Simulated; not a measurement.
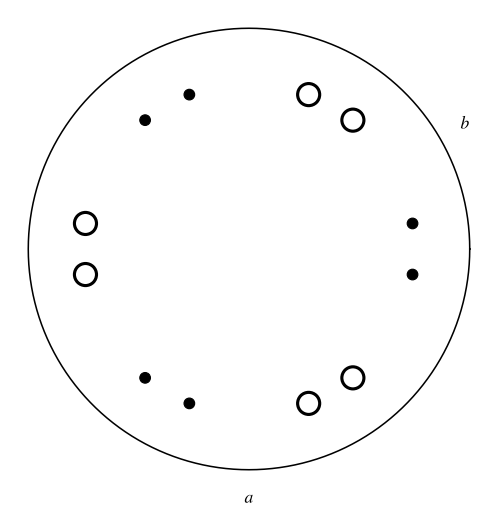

Stereographic projection: filled dots lie in the upper hemisphere, open rings in the lower. The c axis points at the viewer. The poles are all faces of one general form. Computed from the symmetry operations of a computed or model structure of composition PtS2, which need not be its known form.

Question: Identify the point group and its elements.

Answer: -3m (D3d), order 12, trigonal system: one threefold axis, three twofold axes, three mirror planes, an inversion centre.

Question: Which physical properties does it allow?

Answer: It is centrosymmetric, so neither piezoelectric nor pyroelectric; it is not chiral.

The PBE+D3(BJ) cell relaxation behind this (3 atoms in its input) took 57 s (wall time) on one thread (processor not recorded). The program was a development build.
